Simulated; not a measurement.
# Two runs on YTe

System: YTe (Fm-3m, 2 atoms in the cell).
Method of the first run: Kohn-Sham DFT of a periodic cell, PBEsol with D3(BJ), built-in PAW, no spin polarisation.

The structure derives from an entry of the Crystallography Open Database. Text and figures count atoms from 1; the logs count them from 0 in places.

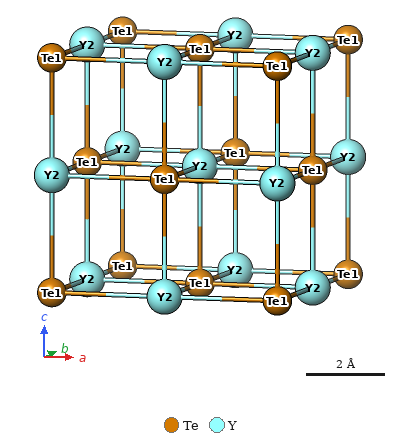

Figure 1. The starting structure (ball-and-stick view of the cell 4 times as large as that of the calculation, set on its symmetry axes, seen slightly off an axis; atoms are numbered from 1 in the order of the input).

### Input, the first run
```yaml
crystal:
  lattice:
    - [0.0, 3.04, 3.04]
    - [3.04, 0.0, 3.04]
    - [3.04, 3.04, 0.0]
  atoms:
    - { symbol: Te, position: [0.0, 0.0, 0.0] }
    - { symbol: "Y", position: [0.5, 0.5, 0.5] }
hamiltonian:
  xc: pbesol
  pseudopotentials: { kind: paw }
  dispersion: d3bj
kpoints:
  mp_grid: { grid: [8, 8, 8] }
scf:
  occupations: { method: fermi_dirac, width: 0.05 }
output:
  forces: true
  stress: true
  eigenvalues: true
relax:
  f_tol: 0.01
  max_steps: 40
  cell: { stress_tol: 0.05 }
```

Command:
```bash
dft run input.yaml --threads 2 --pin off --max-ram 5632MiB --backend cpu --events-out ev --progress --plain --runs-dir out
```

Hardware: 2 threads of Arm Neoverse N1, 112 GiB of memory available, shared host.

### Output, shortened to warnings, some set-up lines, iterations and results (the first run)
```
Basis set: ecut = 420 eV, 1067 PW (Γ), exchange–correlation on 60×60×60 points (8 copies of the dense FFT grid, shifted against one another)
Symmetry: 48 space group operations
k-points: 29 of 512
Initial density: superposition of atomic densities (neutral atoms: chi_scale 0, normalization atom), corrected by the library's trained network
[...]
SCF iter   1: F=—  HF=-10700.284018 eV  |F-HF|=—  |Δ(HF+E_count)|=         —  Δρ=2.45e-3  dr2=3.67e-3  ethr=1.77e-3  ⟨swp⟩=6.3  Hψ=6088  notcnv=0  defer=1
SCF iter   2: F=—  HF=-10700.282006 eV  |F-HF|=—  |Δ(HF+E_count)|=   2.01e-3  Δρ=1.61e-3  dr2=1.82e-3  ethr=1.36e-5  ⟨swp⟩=2.0  Hψ=1028  notcnv=0  defer=2
SCF iter   3: F=—  HF=-10700.281668 eV  |F-HF|=—  |Δ(HF+E_count)|=   3.39e-4  Δρ=5.03e-4  dr2=1.04e-4  ethr=6.75e-6  ⟨swp⟩=2.0  Hψ=934  notcnv=0  defer=2
SCF iter   4: F=—  HF=-10700.281583 eV  |F-HF|=—  |Δ(HF+E_count)|=   8.53e-5  Δρ=3.02e-4  dr2=7.04e-5  ethr=3.87e-7  ⟨swp⟩=2.0  Hψ=940  notcnv=0  defer=2
SCF iter   5: F=—  HF=-10700.281561 eV  |F-HF|=—  |Δ(HF+E_count)|=   2.18e-5  Δρ=1.95e-4  dr2=2.54e-5  ethr=2.61e-7  ⟨swp⟩=1.8  Hψ=848  notcnv=0  defer=2
[... 29 lines ...]
SCF iter   3: F=—  HF=-10700.300334 eV  |F-HF|=—  |Δ(HF+E_count)|=   1.20e-8  Δρ=3.43e-6  dr2=2.98e-9  ethr=7.46e-11  ⟨swp⟩=2.0  Hψ=900  notcnv=0
SCF iter   4: F=—  HF=-10700.300334 eV  |F-HF|=—  |Δ(HF+E_count)|=  2.95e-10  Δρ=5.17e-7  dr2=1.87e-10  ethr=1.10e-11  ⟨swp⟩=1.3  Hψ=660  notcnv=0
SCF iter   5: F=-10700.300334 eV  HF=-10700.300334 eV  |F-HF|=1.82e-12  |Δ(HF+E_count)|=  5.46e-12  Δρ=1.29e-7  dr2=1.14e-11  ethr=1.00e-12  ⟨swp⟩=5.7  Hψ=2956  notcnv=0
SCF 5 converged in 5 iterations: F = -10700.300334 eV  dr2 = 1.14e-11
relax step   5: F+E_penalty+E_count = -10700.30033388 eV  Δ(F+E_penalty+E_count) = +2.361e-4 eV  max|allowed force component| = 7.626e-30 eV/Å  Δτ_max = 0.0000 Å  P = -0.011 …
basis re-selected at this cell: Δ(F+E_penalty+E_count) = +2.361e-4 eV, ΔP = -0.000 GPa vs the last step (what re-selecting the basis moved, of the pressure what is left beyond the Pulay correction that the steps carried, after the strain that the cell walked since its last selection, with what the …
SCF converged after 5 iterations
Free energy (F): -10700.300334 eV
Harris-Foulkes:  -10700.300334 eV  (|F-HF|=1.82e-12)
Internal energy: -10700.285904 eV  (E = F + TS)
E sigma→0 (E₀):  -10700.293119 eV
Entropy (-TS):   -0.014430 eV (-7.215 meV/atom)
Fermi energy:    12.833522 eV
--- Per-component energies (eV) ---
  E_band       = -312.186649
  E_kinetic    = 490.757426
  E_local      = -1683.534500  (includes V_loc(G=0)·N_el)
  E_nonlocal   = -255.600180
  E_hartree    = 939.352426
  E_xc         = -297.837473
  E_vxc        = -306.114640  (∫ρ·V_xc dr)
  E_paw        = -7359.190533  (= ΣΔE_a)
  E_vpaw       = -436.399237  (= ΣTr[D̂ρ^β])
  E_aug_tail   = -0.000210  (compensation charges beyond the density's cutoff)
  E_ewald      = -2533.778227
  E_disp       = -0.978220  (pairwise vdW)
  E_core_change = 0.523588  (= ΣΔE_core)
  E_smearing   = -0.014430  (= −TS)
  E_closure    = -0.000000  (closes the sum)
  Σ components = -10700.300334   (vs F -10700.300334, Δ=0.00e0)
--- Forces (eV/Å), atoms counted from 1 ---
  atom   1  Te    -0.00000000     0.00000000     0.00000000
  atom   2  Y      0.00000000    -0.00000000    -0.00000000
  max |Σ_I F_I| component: 1.42e-29 eV/Å
--- Stress (GPa, compression-positive) ---
       -0.011254      -0.000000      -0.000000
       -0.000000      -0.011254      -0.000000
       -0.000000      -0.000000      -0.011254
  P = ⅓ Tr σ = -0.0113 GPa (-0.113 kbar)
--- Relaxed structure (4 steps of the walk, 4 accepted, 1 SCFs on fresh bases) ---
  F+E_penalty+E_count = -10700.30033388 eV   max|allowed force component| = 7.626e-30 eV/Å   (the final SCF, on the basis selected at the relaxed cell)
  cell:  # Å, volume = 54.0418 Å³
    - [1.0381820517024765e-33, 3.000774512548083, 3.000774512548083]
    - [3.000774512548083, -2.8024546180925746e-33, 3.000774512548083]
    - [3.000774512548083, 3.000774512548083, -3.1846075205597625e-35]
  atoms:
    - { symbol: Te, position: [1.140353256545163e-33, -8.65823768858409e-34, -6.968825456665184e-34] }
    - { symbol: Y, position: [0.5, 0.5, 0.5] }
```

For the second run the input was changed thus:
```diff
-  dispersion: d3bj
+  dispersion: d3bjatm
+  write_density: true
+  write_potential: true
+  elf: true
+  volumetric_format: npy
```

How does the second run compare with the first run?

The total energies belong to different models, so their difference says nothing on which is more stable or more accurate. The volume per atom goes from 27.02 to 27.14 Å³. The SCF takes 27 iterations over all geometry steps against 29.

### Output, shortened to warnings, some set-up lines, iterations and results (the second run)
```
Basis set: ecut = 420 eV, 1067 PW (Γ), exchange–correlation on 60×60×60 points (8 copies of the dense FFT grid, shifted against one another)
Symmetry: 48 space group operations
k-points: 29 of 512
Initial density: superposition of atomic densities (neutral atoms: chi_scale 0, normalization atom), corrected by the library's trained network
[...]
SCF iter   1: F=—  HF=-10700.234755 eV  |F-HF|=—  |Δ(HF+E_count)|=         —  Δρ=2.45e-3  dr2=3.67e-3  ethr=1.77e-3  ⟨swp⟩=6.3  Hψ=6088  notcnv=0  defer=1
SCF iter   2: F=—  HF=-10700.232744 eV  |F-HF|=—  |Δ(HF+E_count)|=   2.01e-3  Δρ=1.61e-3  dr2=1.82e-3  ethr=1.36e-5  ⟨swp⟩=2.0  Hψ=1028  notcnv=0  defer=2
SCF iter   3: F=—  HF=-10700.232405 eV  |F-HF|=—  |Δ(HF+E_count)|=   3.39e-4  Δρ=5.03e-4  dr2=1.04e-4  ethr=6.75e-6  ⟨swp⟩=2.0  Hψ=934  notcnv=0  defer=2
SCF iter   4: F=—  HF=-10700.232320 eV  |F-HF|=—  |Δ(HF+E_count)|=   8.53e-5  Δρ=3.02e-4  dr2=7.04e-5  ethr=3.87e-7  ⟨swp⟩=2.0  Hψ=940  notcnv=0  defer=2
SCF iter   5: F=—  HF=-10700.232298 eV  |F-HF|=—  |Δ(HF+E_count)|=   2.18e-5  Δρ=1.95e-4  dr2=2.54e-5  ethr=2.61e-7  ⟨swp⟩=1.8  Hψ=848  notcnv=0  defer=2
[... 27 lines ...]
SCF iter   3: F=—  HF=-10700.247177 eV  |F-HF|=—  |Δ(HF+E_count)|=   3.99e-9  Δρ=2.86e-6  dr2=2.92e-9  ethr=1.02e-10  ⟨swp⟩=3.0  Hψ=1025  notcnv=0
SCF iter   4: F=—  HF=-10700.247177 eV  |F-HF|=—  |Δ(HF+E_count)|=  4.97e-10  Δρ=4.47e-7  dr2=1.21e-10  ethr=1.08e-11  ⟨swp⟩=1.9  Hψ=699  notcnv=0
SCF iter   5: F=-10700.247177 eV  HF=-10700.247177 eV  |F-HF|=1.82e-12  |Δ(HF+E_count)|=  1.82e-12  Δρ=1.08e-7  dr2=9.46e-12  ethr=1.00e-12  ⟨swp⟩=7.1  Hψ=2788  notcnv=0
SCF 5 converged in 5 iterations: F = -10700.247177 eV  dr2 = 9.46e-12
relax step   5: F+E_penalty+E_count = -10700.24717709 eV  Δ(F+E_penalty+E_count) = +2.093e-4 eV  max|allowed force component| = 9.039e-30 eV/Å  Δτ_max = 0.0000 Å  P = -0.008 …
basis re-selected at this cell: Δ(F+E_penalty+E_count) = +2.093e-4 eV, ΔP = -0.000 GPa vs the last step (what re-selecting the basis moved, of the pressure what is left beyond the Pulay correction that the steps carried, after the strain that the cell walked since its last selection, with what the …
SCF converged after 5 iterations
Free energy (F): -10700.247177 eV
Harris-Foulkes:  -10700.247177 eV  (|F-HF|=1.82e-12)
Internal energy: -10700.232744 eV  (E = F + TS)
E sigma→0 (E₀):  -10700.239961 eV
Entropy (-TS):   -0.014433 eV (-7.217 meV/atom)
Fermi energy:    12.772909 eV
--- Per-component energies (eV) ---
  E_band       = -313.858698
  E_kinetic    = 490.574630
  E_local      = -1688.964232  (includes V_loc(G=0)·N_el)
  E_nonlocal   = -255.617172
  E_hartree    = 941.274877
  E_xc         = -297.756730
  E_vxc        = -306.007764  (∫ρ·V_xc dr)
  E_paw        = -7359.183539  (= ΣΔE_a)
  E_vpaw       = -436.393565  (= ΣTr[D̂ρ^β])
  E_aug_tail   = -0.000209  (compensation charges beyond the density's cutoff)
  E_ewald      = -2530.162938
  E_disp       = -0.921020  (pairwise vdW)
  E_core_change = 0.523588  (= ΣΔE_core)
  E_smearing   = -0.014433  (= −TS)
  E_closure    = -0.000000  (closes the sum)
  Σ components = -10700.247177   (vs F -10700.247177, Δ=0.00e0)
--- Forces (eV/Å), atoms counted from 1 ---
  atom   1  Te    -0.00000000     0.00000000     0.00000000
  atom   2  Y      0.00000000    -0.00000000    -0.00000000
  max |Σ_I F_I| component: 1.56e-29 eV/Å
--- Stress (GPa, compression-positive) ---
       -0.008257      -0.000000       0.000000
       -0.000000      -0.008257       0.000000
        0.000000       0.000000      -0.008257
  P = ⅓ Tr σ = -0.0083 GPa (-0.083 kbar)
--- Relaxed structure (4 steps of the walk, 4 accepted, 1 SCFs on fresh bases) ---
  F+E_penalty+E_count = -10700.24717709 eV   max|allowed force component| = 9.039e-30 eV/Å   (the final SCF, on the basis selected at the relaxed cell)
  cell:  # Å, volume = 54.2738 Å³
    - [3.1390460185426813e-34, 3.005062246742991, 3.005062246742991]
    - [3.005062246742991, 1.587747610078166e-33, 3.005062246742991]
    - [3.005062246742991, 3.005062246742991, 6.878752244409047e-34]
  atoms:
    - { symbol: Te, position: [8.44706115960053e-35, -5.912942811715941e-34, 4.223530579787196e-35] }
    - { symbol: Y, position: [0.5, 0.5, 0.5] }
```

### The two runs side by side

| quantity | the first run | the second run |
| --- | --- | --- |
| outcome | converged | converged |
| free energy per atom (eV) | −5350.1502 | −5350.1236 |
| energy per atom, smearing taken to zero (eV) | −5350.1466 | −5350.1200 |
| gap on the mesh (eV) | 0.00 | 0.00 |
| pressure (GPa) | −0.01 | −0.01 |
| volume per atom (Å³) | 27.02 | 27.14 |
| largest force (eV/Å) | 0.000 | 0.000 |
| SCF iterations | 29 | 27 |
| irreducible k-points | 29 | 29 |
| wall time (shared host) | 9 s | 9.8 s |
